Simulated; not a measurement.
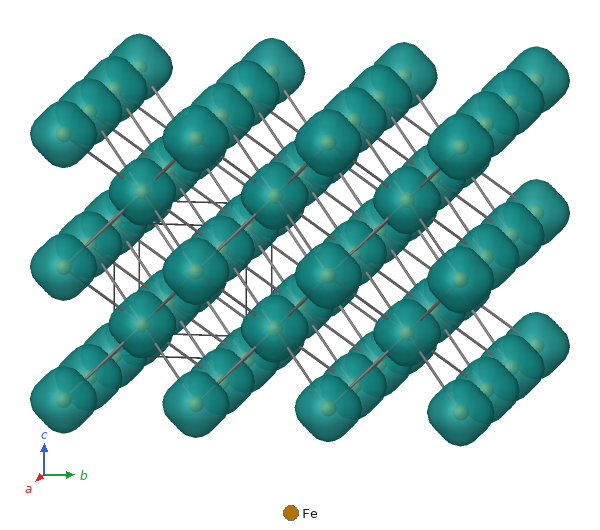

*Fe. Isosurfaces of the spin density (up minus down) at +0.5 (teal) and −0.5 e/Å³ (pink), seen slightly off an axis. Sticks mark near contacts.*

Space group Im-3m; changed on purpose from its base cell (volume × 0.97); computed pressure about 6 GPa in this cell; spin-polarised.

Level of theory: DFT PBE, scalar-relativistic, plane waves, PAW.

In a PAW calculation such maps are meaningful between the atoms, not at the nuclei.

Question: Which atoms carry the moments, and with what signs?

Answer: The largest spin moments sit on Fe: +2.1 μB (×2) in one cell of 2 atoms: parallel main moments, as the calculation's own cell holds one site of this kind. The cell of the calculation (1 atoms) carries 2.1 μB of net spin moment. Only one sign reaches the isovalue.

Timing: a run of the PBE single point behind this took 9.2 s on one thread of Arm Neoverse V1. The host was shared, and the program was a development build.
